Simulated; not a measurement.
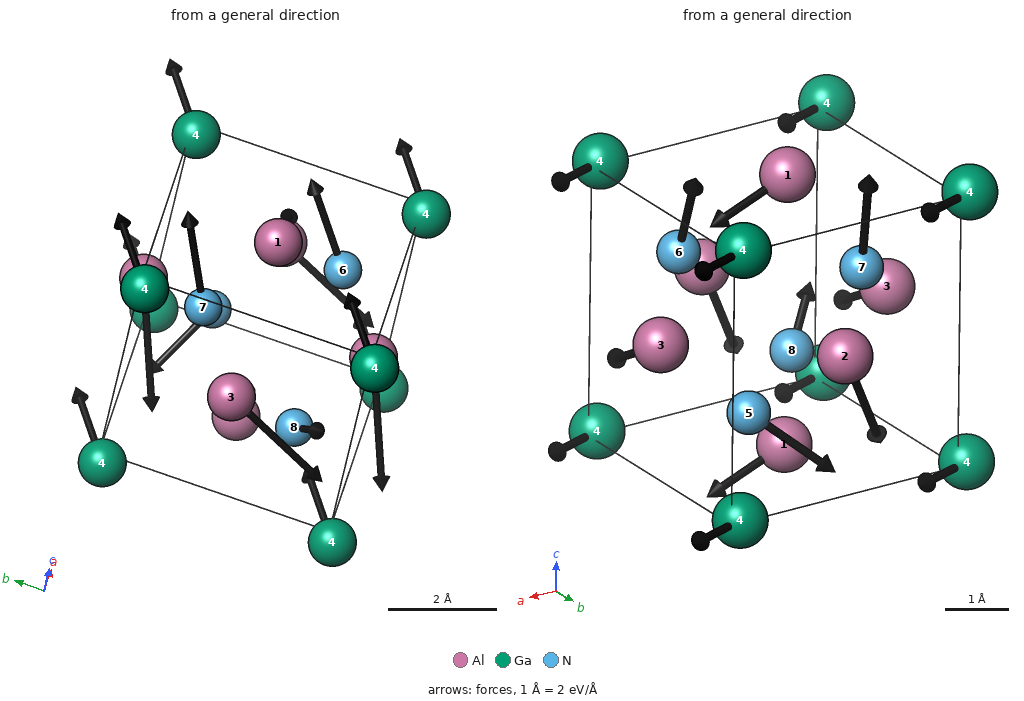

Crystal structure, spheres-only style, seen from two general directions. The lines enclose the simulation cell; boundary atoms appear with their images. The arrows are the computed forces on the atoms.

System: Al3GaN4. Level of theory and settings: unnamed code, DFT r2SCAN, scalar-relativistic, plane waves, PAW, 500 eV cutoff, the zone sampled with 6×6×6 points, Gaussian smearing of 0.05 eV, no spin polarisation.

Q: Is this an equilibrium geometry?

A: No. The atoms still feel forces of up to about 4.3 eV/Å, far above a usual threshold of 0.01 to 0.03 eV/Å.

Q: Mean force by element?

A: Mean magnitudes: about Al 3.5 eV/Å, Ga 2.7 eV/Å, N 2.9 eV/Å.

Provenance: a structure listed in the Materials Project. The cell was then strained or its atoms displaced on purpose. It was run through an electronic-structure code as a DFT input.

The r2SCAN single point behind this (8 atoms in its input) took 28 s (wall time) on 2 threads of Arm Neoverse V2, with a peak memory of 0.66 GiB. The host was shared with other jobs. The program was a development build.
